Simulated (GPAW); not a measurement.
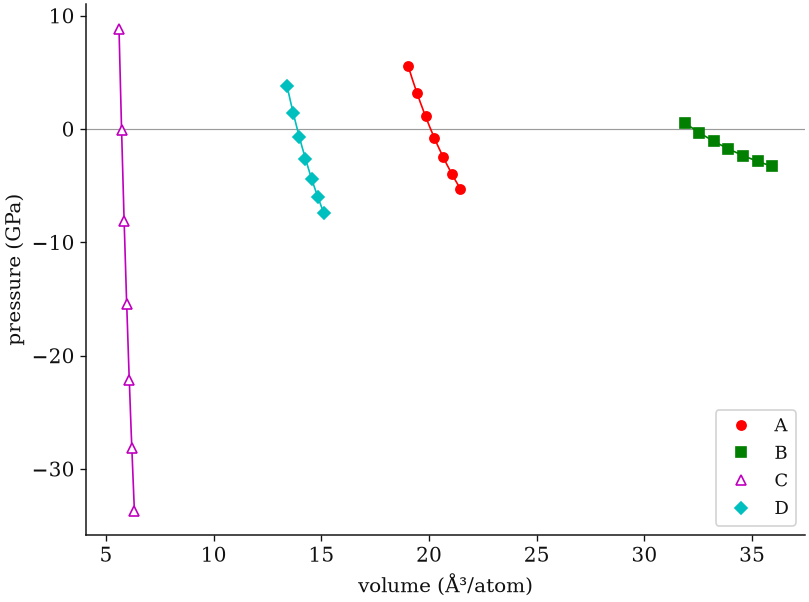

The picture above shows the pressure against volume, with one curve for each compound, for AgI, BN, BeS and GaP (all in space group F-43m (No. 216)). The labels are replaced by letters.

How it was computed, with GPAW 26.7.0: PAW DFT in plane waves, on a grid or in atomic orbitals, no spin polarisation; energies at scaled volumes of the given cell, shape and fractions fixed, counted from the fit's minimum, third-order Birch-Murnaghan fit. Level: LDA.

```json
{"setting": "occupations", "value": "Fermi–Dirac"}
{"setting": "smearing width", "value": "0.05 eV"}
{"setting": "potentials", "value": "GPAW PAW data sets (gpaw data 1.2.1)"}
```

Which letter stands for which compound?

A: GaP; B: AgI; C: BN; D: BeS.

Timing: 4 timed runs behind this (LDA equation of state; inputs of 2 atoms) took 42 s to 2.1 min of wall time each, on one thread of various Arm Neoverse and Intel Xeon processors. The hosts were shared with other jobs.
